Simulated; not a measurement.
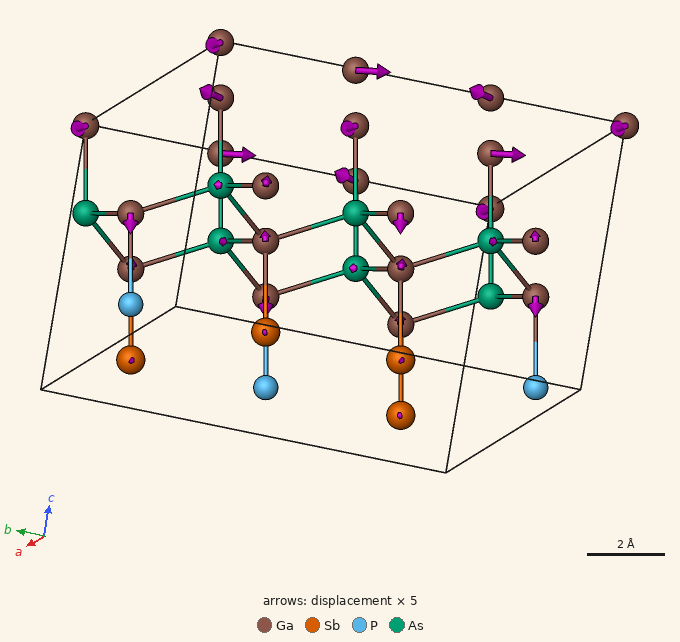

A relaxation of a crystal of Ga₆Sb₂As₃P (set up in Cm). The starting structure is drawn; purple arrows show the displacements (the part carried along by the change of the cell is left out), 5 times their true length.

The picture is a ball-and-stick view of the conventional cell (2 times the calculation's cell), seen from a free direction. Lengths and directions refer to the drawn axes.

Case: 2 of 3 P sites taken by Sb, cell and atoms relaxed.

All numbers below come from DFT PBEsol, scalar-relativistic, plane waves, PAW.

Input
```yaml
crystal:
  lattice:
    - [0.0, -7.0752030994, 0.0]
    - [6.127305621, -3.5376015497, 0.0]
    - [0.0, -2.3584010331, 6.6766565523]
  atoms:
    - { symbol: Ga, position: [0.6641287229, 0.6666666667, 1.0076138314] }
    - { symbol: Ga, position: [0.3307953895, 0.3333333333, 1.0076138314] }
    - { symbol: Ga, position: [-0.0025379438, 1.0, 1.0076138314] }
    - { symbol: Ga, position: [0.16897235, 0.6666666667, 0.49308295] }
    - { symbol: Ga, position: [0.8356390167, 0.3333333333, 0.49308295] }
    - { symbol: Ga, position: [0.5023056833, 0.0, 0.49308295] }
    - { symbol: Sb, position: [0.0418052253, 0.6666666667, 0.8745843241] }
    - { symbol: Sb, position: [0.708471892, 0.3333333333, 0.8745843241] }
    - { symbol: P, position: [0.3751385586, 0.0, 0.8745843241] }
    - { symbol: As, position: [0.5417603785, 0.6666666667, 0.3747188645] }
    - { symbol: As, position: [0.2084270452, 0.3333333333, 0.3747188645] }
    - { symbol: As, position: [0.8750937118, 0.0, 0.3747188645] }
basis:
  ecutwfc: 420
kpoints:
  mp_grid: { grid: [6, 6, 6] }
hamiltonian:
  xc: pbesol
scf:
  occupations: { method: gaussian, width: 0.1 }
output:
  forces: true
  stress: true
  eigenvalues: true
relax:
  adjacent_minimum: "off"
  f_tol: 0.015
  max_steps: 60
  cell: { stress_tol: 0.15 }
```

Launched with:
```bash
dft run input.yaml --threads 2 --pin off --max-ram 5120MiB --backend cpu --events-out ev --progress --plain --runs-dir out
```

**Which element moves most?**

Gallium: up to 0.19 Å, against 0.04 Å for arsenic.

**What happened in the run?**

After 4 accepted moves (5 points after the start) the energy has fallen by 45.8 meV per atom. Largest force component: 1.6 eV/Å at the start, 0.0043 eV/Å at the end. The pressure goes from 0.51 to 0.01 GPa. The SCF was repeated once at an unchanged geometry on a basis and grid sized afresh for the cell, which shifted the energy by less than 0.05 meV per atom at most. The largest moves relative to the cell, 0.19 Å, are those of Ga1 and Ga2. Ga1 goes along [−2 −3 0]. Largest moves by element: Ga 0.19 Å, As 0.04 Å, Sb 0.02 Å. P stays in place. Cell: a 7.075 → 7.068 Å (−0.1 %), b 12.255 → 12.252 Å (0.0 %), c 7.081 → 7.063 Å (−0.3 %). Volume −0.3 %. Near-neighbour distances that change, for instance: Ga1–P9 2.520 → 2.345 Å, Ga3–P9 2.520 → 2.363 Å, Ga6–P9 2.547 → 2.424 Å, Ga1–Sb8 2.520 → 2.607 Å. Bond angles that change, for instance: Ga3–As12–Ga6 108.5° → 114.9°, Sb7–Ga2–Sb8 108.3° → 102.5°, P9–Ga2–As11 110.6° → 115.8°. The space group stays Cm (No. 8). The run took 15 min on 2 threads of Intel(R) Xeon(R) Processor @ 2.50GHz (Skylake/Cascade Lake), on a shared host, peak memory 1.6 GiB.
